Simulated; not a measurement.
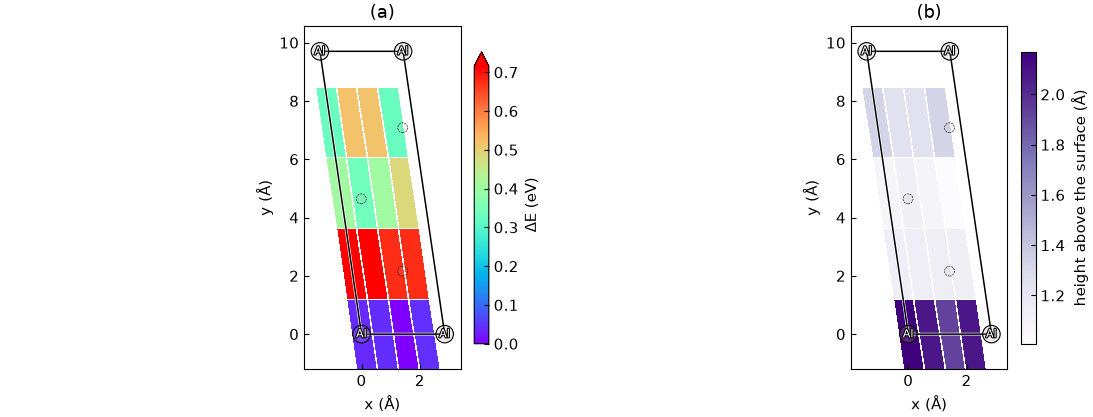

Cl on an Al(101) slab cut from the P6_3/mmc phase, its upper half relaxed before the scan (18 atoms of substrate and one adsorbate in a 2 × 1 cell). 
- Cl is moved over the surface cell; relaxed at each place: the height of the adsorbate's atoms; substrate rigid; the origin of the map has the adsorbate above Al17.
- Places are given modulo a cell vector. The map is drawn in real space over the plane of the surface.
- The grid has 4 × 4 points.
- Places are given in fractions of the 1 × 1 surface cell.
- Energies are in eV, from the lowest grid point.
- The relaxed height changes by up to 1.0 Å between neighbouring points.
- Level of theory: DFT PBE, scalar-relativistic, plane waves, PAW. Settings: cutoff 420 eV, k-mesh 5×3×1, gaussian smearing 0.1 eV, no spin polarisation.

Panel (a) is the energy and panel (b) the computed height above the surface on the same grid.

In the figure: one coloured cell a grid point, labelled circles for the atoms of the top layer and small ones for the second layer, the outline of one cell of the plane, one colour for all values above the top of the scale.

### How does the height above the surface vary over the map, and what is it at the lowest grid point?

It runs from 1.01 Å at (3/4, 2/4) of the cell vectors [nearest 2 Al at 2.56 Å] to 2.17 Å at the top site over a surface Al atom, (0/4, 0/4) of the cell vectors. At the lowest grid point, a bridge site between two Al atoms, (2/4, 0/4) of the cell vectors, it is 1.93 Å.

PAW datasets: the set soft_1.

Run time: the run behind this (19 atoms in its input) needed 13 min of wall time on 2 threads of Intel Xeon 6975P-C (Granite Rapids). The command was `dft run input.yaml --threads 2 --pin off --max-ram 6144MiB --backend cpu --events-out ev --progress --plain --runs-dir out`. The host was shared with other jobs. The program was a development build.
